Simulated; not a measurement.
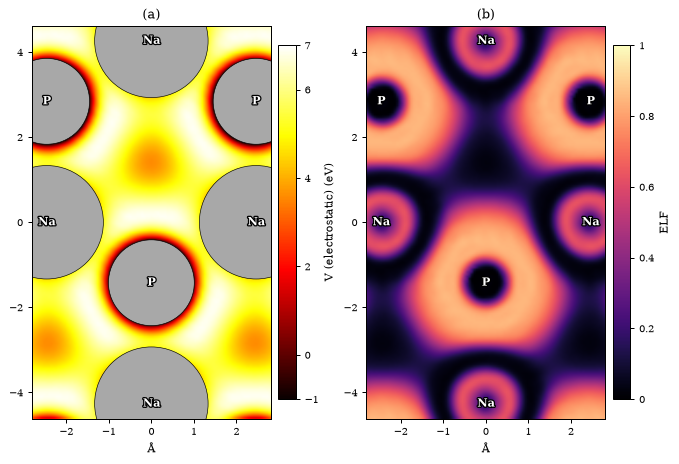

The picture shows: Na$_{3}$P. (a) electrostatic potential energy of an electron; (b) electron localisation function on the (001) plane of the conventional cell. Grey discs cover the atomic cores in the potential map.

Space group P6₃/mmc; a structure from a database of computed crystals, not necessarily the ambient phase; started from the database structure prototype, which need not be the ambient phase.

Theory: DFT, PBEsol, plane waves, PAW.

In a PAW calculation such maps are meaningful between the atoms, not at the nuclei.

**Interpret the plot.**

The section cuts through Na and P sites. Na–P (2.84 Å): the ELF peaks at about 0.85 in the valence shell of P, 1.0 Å from its nucleus, and is about 0.60 at the midpoint. The features right at Na lie inside the PAW spheres, where the map follows smoothed inner orbitals and isn't to be read closely. Outside the cores the potential energy rises away from the atoms and is highest about 1.6 Å from the nearest atoms; its zero is arbitrary.

**Does the calculation give a band gap?**

It is gapped, with a Kohn–Sham gap of 0.44 eV on the k-point mesh (the band edges may lie off the mesh, which would make the gap smaller).

Timing: the PBEsol relaxation behind this (8 atoms in its input) took 6.6 s of wall time on 2 threads of AMD EPYC 7R13 (Zen 3), with a peak memory of 0.7 GiB. Command: `dft run input.yaml --threads 2 --pin off --max-ram 20275MiB --backend cpu --events-out ev --progress --plain --runs-dir out`. The host was shared, so the time is rough. The program was a development build.
